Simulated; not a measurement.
# MgO: what the fields show

Input file:

```
crystal:
  lattice:
    - [0.0, 2.1070853427, 2.1070853427]
    - [2.1070853427, 0.0, 2.1070853427]
    - [2.1070853427, 2.1070853427, 0.0]
  atoms:
    - { symbol: Mg, position: [0.0, 0.0, 0.0] }
    - { symbol: O, position: [0.5, 0.5, 0.5] }
basis:
  ecutwfc: 420
kpoints:
  mp_grid: { grid: [10, 10, 10] }
hamiltonian:
  xc: pbesol
scf:
  occupations: { method: fixed }
output:
  forces: true
  stress: true
  eigenvalues: true
  write_density: true
  write_potential: true
  elf: true
  volumetric_format: npy
relax:
  adjacent_minimum: "off"
  f_tol: 0.001
  max_steps: 60
  cell: { stress_tol: 0.02, p_target: 1.0 }
```

Launched as:

```sh
dft run input.yaml --threads 1 --pin off --max-ram 3072MiB --backend cpu --events-out ev --progress --plain --runs-dir out
```

Below, planes, directions and counts refer to the conventional cell (a = 4.21 Å, b = 4.21 Å, c = 4.21 Å, α = 90.00°, β = 90.00°, γ = 90.00°).

The fields are those of the relaxed geometry.

Space group Fm-3m.

Computed with an electronic-structure code, DFT PBEsol, scalar-relativistic, plane waves, PAW.

Core electrons are frozen (PAW), and the valence fields are smoothed inside the atomic spheres.

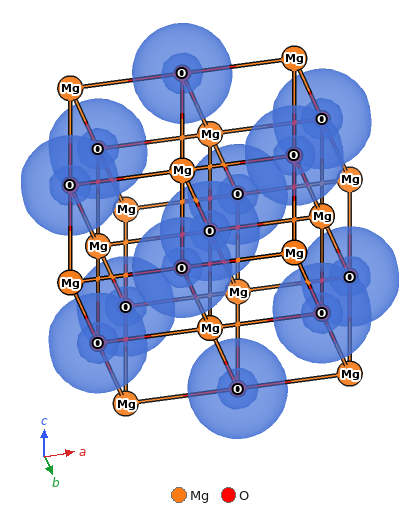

Figure 1. Isosurface of the electron localisation function at 0.7 (blue), seen at an oblique angle. Core shells and regions of very low density are left out. Sticks mark near contacts.

**What do the ELF domains correspond to?**

At this value the surface marks out four regions wrapped around O (the valence shell of each), counted in one cell of 8 atoms. Any copies at cell faces, edges or corners count once.


Mg–O (2.10 Å): the ELF peaks at about 0.85 in the valence shell of O, 0.6 Å from its nucleus, and is about 0.35 at the midpoint (a largely ionic contact).

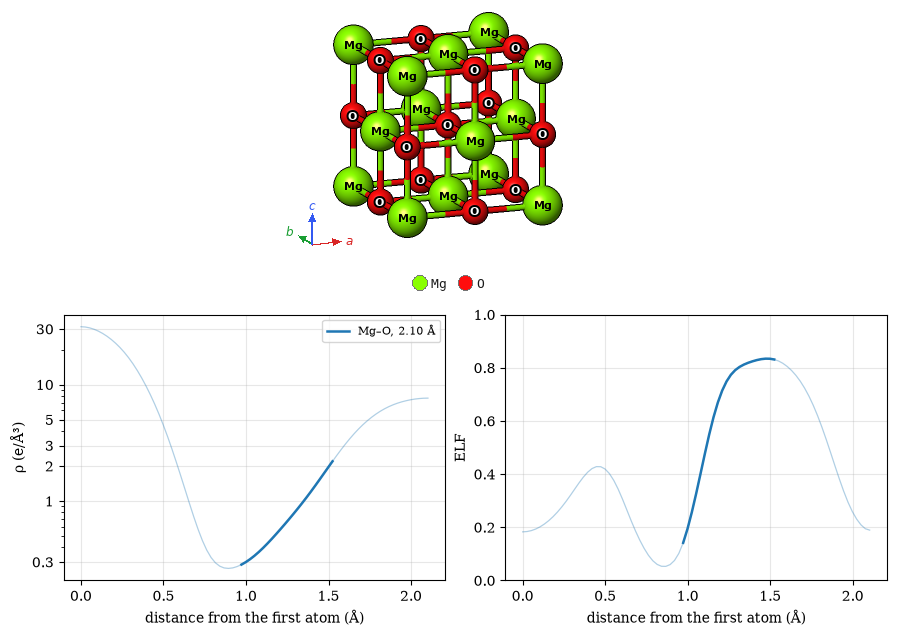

Figure 2. Valence charge density (pseudo) and electron localisation function along straight lines between neighbouring atoms. Thin, pale parts lie inside the atomic spheres. The structure is drawn too.

**What can be read from the curves?**

Mg–O (2.10 Å): ρ is about 0.34 e/Å³ halfway; the ELF peaks at about 0.85 in the valence shell of O, 0.6 Å from its nucleus, and is about 0.35 at the midpoint (an ionic contact with no shared pair).

**Does the calculation make it a metal, or give it a gap?**

It is gapped, with a Kohn–Sham gap of 4.7 eV at the computed k-points (the band edges may lie off the mesh, which would make the gap smaller).

The PBEsol cell relaxation behind this (2 atoms in its input) took 8.8 s of wall time on one thread of Arm Neoverse N1, with a peak memory of 0.26 GiB. The host was shared, so the time is rough. The program was a development build.
